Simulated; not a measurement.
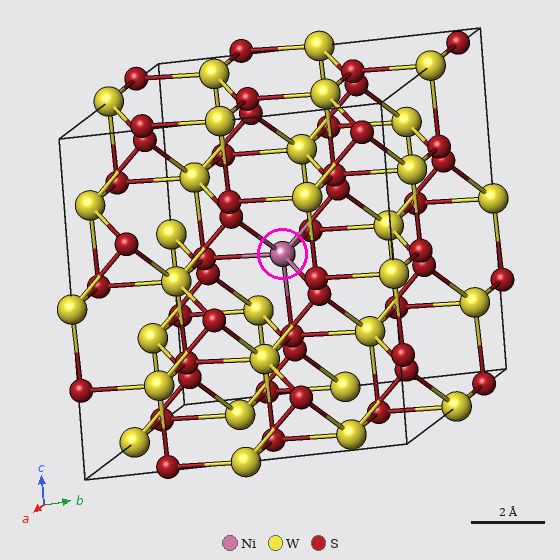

A ball-and-stick rendering, viewed slightly off an axis. The wireframe shows the supercell. The host is WS₂, in a cell of 48 sites, and the cell is neutral. A ring marks the defect's site.

**Name the defect and give its surroundings.**

Nickel on a tungsten site (a substitutional impurity). It is bonded to six S in a trigonal prismatic arrangement at about 2.4 Å. Some metal-metal contacts may not be counted.

Results below were computed with DFT PBE, scalar-relativistic, plane waves, PAW; the settings were 420 eV cutoff, k-grid 2×2×2, Gaussian smearing of 0.01 eV, collinear spins.

**Is the defect spin-polarised?**

Yes, a net moment of 4.0 μB per cell in this solution.

The atoms were relaxed in the host's cell with DFT PBE, scalar-relativistic, plane waves, PAW.

A run of the PBE relaxation behind this (48 atoms in its input) took 5.8 min of wall time on 4 threads of Arm Neoverse V2, with a peak memory of 4.6 GiB. The machine was shared, and the program was a development build.
